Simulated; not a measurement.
## Single-point calculation, with input and output: Mg$_{2}$Sn

- system: Mg$_{2}$Sn (Fm-3m, 3 atoms in the cell)
- method: DFT, PBEsol, plane waves, PAW, no spin polarisation

The structure derives from an entry of the Crystallography Open Database. Some settings of this run were made unusual or wrong on purpose. Figures and captions count atoms from 1; the log counts them from 0 in places.

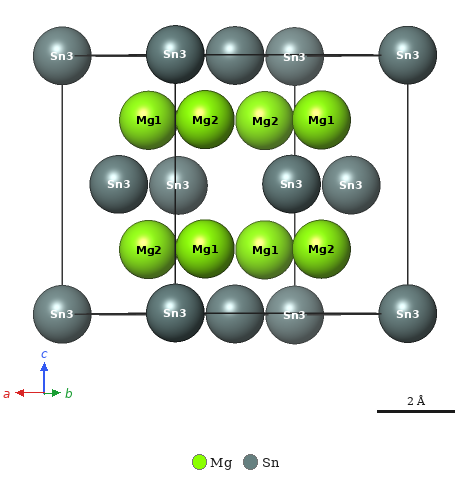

**Figure 1.** The structure (spheres-only view of the cell 4 times as large as that of the calculation, set on its symmetry axes, seen at an oblique angle; atoms are numbered from 1 in the order of the input). An atom can appear more than once, as a periodic image.

### Outcome

| quantity | value |
| --- | --- |
| outcome | converged |
| space group (tolerance 0.01 Å) | Fm-3m (225) |
| electrons treated | 34 |
| free energy | −9774.5023 eV |
| Fermi energy | 6.907 eV |
| pressure | −0.26 GPa |
| largest force (length of the vector) | under 0.001 eV/Å |
| hardware | 4 threads of Arm Neoverse V2, 24 GiB of memory available, shared host |
| wall time | 1.8 s (CPU time 6.4 s) |
| peak memory | 0.4 GiB |

### Remarks

The input was spoiled on purpose: a density cutoff below the usual four times the waves' (`basis.ecutrho_ratio`). It hardly changed the energy here: the run converged to that of the sound run within 1 meV per atom. Warnings of the run: the cutoff is below the recommended one.

### The input
```yaml
crystal:
  lattice:
    - [0.0, 3.3795003521, 3.3795003521]
    - [3.3795003521, 0.0, 3.3795003521]
    - [3.3795003521, 3.3795003521, 0.0]
  atoms:
    - { symbol: Mg, position: [0.25, 0.25, 0.25] }
    - { symbol: Mg, position: [0.75, 0.75, 0.75] }
    - { symbol: Sn, position: [0.0, 0.0, 0.0] }
basis:
  ecutwfc: 420
  ecutrho_ratio: 2
kpoints:
  mp_grid: { grid: [10, 10, 10] }
hamiltonian:
  xc: pbesol
scf:
  occupations: { method: gaussian, width: 0.05 }
  max_iter: 50
output:
  forces: true
  stress: true
```

Run as:
```bash
dft run input.yaml --threads 4 --pin off --max-ram 9216MiB --backend cpu --events-out ev --progress --plain --runs-dir out
```

### Log
```
Warning: basis.ecutrho_ratio = 2 (ecutrho = 840 eV) is below the records' recommended 1680 eV
settings of this run that can trade accuracy for cost: basis.ecutrho_ratio < 4. Do not mix this run's numbers with those of runs without the same settings; the input reference describes each key
Engine: dft, aarch64-unknown-linux-gnu
Pseudopotentials: kind: paw
Pseudopotential: Mg, paw, valence charge 10, recommended cutoff 420 eV (normal), Mg.paw
Pseudopotential: Sn, paw, valence charge 14, recommended cutoff 420 eV (normal), Sn.paw
Functional definition: PBEsol
  exchange = pbesol_x
  correlation = pbesol_c
Crystal: 3 atoms, lattice volume = 77.195 Å³
Basis set: ecut = 420 eV, 1459 PW (Γ), exchange–correlation on 60×60×60 points (8 copies of the dense FFT grid, shifted against one another)
Bands: 21, of which v1, the nominal top of the filled ones, is band 17 counted from 1 (16 counted from 0)
Symmetry: 48 space group operations
Space group: Fm-3m (ITA 225), of the structure as read, at distance tolerance 4.3e-5 Å
k-points: 47 of 1000
Non-local potential: Mg, projectors of the file, l = 0: 3, l = 1: 2, l = 2: 1
Non-local potential: Sn, projectors of the file, l = 0: 2, l = 1: 2, l = 2: 2, l = 3: 2
PAW form: soft (Blöchl's): semilocal exchange-correlation on the pseudo side does not see the compensation charge
PAW frozen core: Mg, regenerated for the run's functional, and the local potential with it (the file was generated under x = pbe(κ = 0.804, μ = 0.2195149727645171), c = pbe(β = 0.06672455060314922))
PAW frozen core: Sn, regenerated for the run's functional, and the local potential with it (the file was generated under x = pbe(κ = 0.804, μ = 0.2195149727645171), c = pbe(β = 0.06672455060314922))
PAW one-centre angular grid: Mg, 110 points (default); XC on 64 Gauss nodes
PAW one-centre angular grid: Sn, 590 points (default); XC on 64 Gauss nodes
Initial density: superposition of atomic densities (neutral atoms: chi_scale 0, normalization atom), corrected by the library's trained network
Initial wavefunctions: pseudopotential atomic-orbital guess
Functional: x = pbesol(κ = 0.804, μ = 0.12345679012345678), c = pbesol(β = 0.046)
SCF iter   1: F=—  HF=-9774.508138 eV  |F-HF|=—  |Δ(HF+E_count)|=         —  Δρ=4.34e-3  dr2=2.21e-2  ethr=1.77e-3  ⟨swp⟩=6.1  Hψ=4928  notcnv=0
preconditioner: auto → Kerker (q_TF=auto, 2.380 Å⁻¹)  [metal: Δε(μ)=0.028 eV  Ē_g=6.727 eV  σ=0.050 eV  W_gap=0.30  n_scr=14 (ndim 8)  ℏωp=12.0 eV  f_vac=0.042  D(μ)=0.42/eV (n_scr^D=0)]
SCF iter   2: F=—  HF=-9774.504508 eV  |F-HF|=—  |Δ(HF+E_count)|=   3.63e-3  Δρ=2.70e-3  dr2=1.13e-2  ethr=6.50e-5  ⟨swp⟩=1.3  Hψ=1382  notcnv=0
SCF iter   3: F=—  HF=-9774.502095 eV  |F-HF|=—  |Δ(HF+E_count)|=   2.41e-3  Δρ=6.58e-4  dr2=9.13e-4  ethr=3.32e-5  ⟨swp⟩=2.0  Hψ=1173  notcnv=0
SCF iter   4: F=—  HF=-9774.502186 eV  |F-HF|=—  |Δ(HF+E_count)|=   9.11e-5  Δρ=2.95e-4  dr2=1.71e-4  ethr=2.69e-6  ⟨swp⟩=2.1  Hψ=1217  notcnv=0
SCF iter   5: F=—  HF=-9774.502263 eV  |F-HF|=—  |Δ(HF+E_count)|=   7.67e-5  Δρ=1.62e-4  dr2=3.67e-5  ethr=5.04e-7  ⟨swp⟩=2.1  Hψ=1388  notcnv=0
SCF iter   6: F=—  HF=-9774.502280 eV  |F-HF|=—  |Δ(HF+E_count)|=   1.72e-5  Δρ=4.19e-5  dr2=2.14e-6  ethr=1.08e-7  ⟨swp⟩=2.0  Hψ=1403  notcnv=0
SCF iter   7: F=-9774.502281 eV  HF=-9774.502281 eV  |F-HF|=4.76e-9  |Δ(HF+E_count)|=   8.55e-7  Δρ=7.21e-6  dr2=3.58e-8  ethr=2.94e-10  ⟨swp⟩=3.9  Hψ=3975  notcnv=0
SCF 1 converged in 7 iterations: F = -9774.502281 eV  dr2 = 3.58e-8
  greatest PAW one-centre occupation: 1.000 electrons in one spin orbital (limit 2), on the Mg atom at site 1 (counted from 0), in its partial waves of l = 0
```

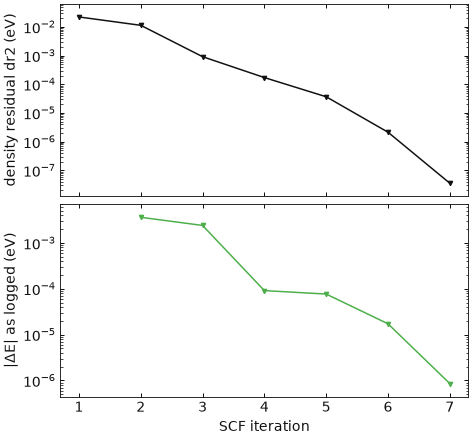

**Figure 2.** Convergence of the self-consistent field: density residual dr2 and size of the energy change against the SCF iteration. The residual falls at every step.

```
SCF converged after 7 iterations
Free energy (F): -9774.502281 eV
Harris-Foulkes:  -9774.502281 eV  (|F-HF|=4.76e-9)
Internal energy: -9774.501944 eV  (E = F + TS)
E sigma→0 (E₀):  -9774.502113 eV
Entropy (-TS):   -0.000336 eV (-0.112 meV/atom)
Fermi energy:    6.907204 eV
--- Per-component energies (eV) ---
  E_band       = -825.525853
  E_kinetic    = 339.589899
  E_local      = -4388.527654  (includes V_loc(G=0)·N_el)
  E_nonlocal   = 162.166398
  E_hartree    = 1822.231487
  E_xc         = -435.982016
  E_vxc        = -170.774590  (∫ρ·V_xc dr)
  E_paw        = -4629.830518  (= ΣΔE_a)
  E_vpaw       = -412.452468  (= ΣTr[D̂ρ^β])
  E_aug_tail   = 0.001528  (compensation charges beyond the density's cutoff)
  E_ewald      = -2644.553631
  E_core_change = 0.402564  (= ΣΔE_core)
  E_smearing   = -0.000336  (= −TS)
  E_closure    = -0.000000  (closes the sum)
  Σ components = -9774.502281   (vs F -9774.502281, Δ=0.00e0)
--- Forces (eV/Å), atoms counted from 1 ---
  atom   1  Mg     0.00000000     0.00000000    -0.00000000
  atom   2  Mg     0.00000000     0.00000000    -0.00000000
  atom   3  Sn     0.00000000     0.00000000     0.00000000
  max |Σ_I F_I| component: 1.30e-16 eV/Å
--- Stress (GPa, compression-positive) ---
       -0.256127      -0.000000       0.000000
       -0.000000      -0.256127       0.000000
       -0.000000      -0.000000      -0.256127
  P = ⅓ Tr σ = -0.2561 GPa (-2.561 kbar)
settings of this run that can trade accuracy for cost: basis.ecutrho_ratio < 4. Do not mix this run's numbers with those of runs without the same settings; the input reference describes each key
```
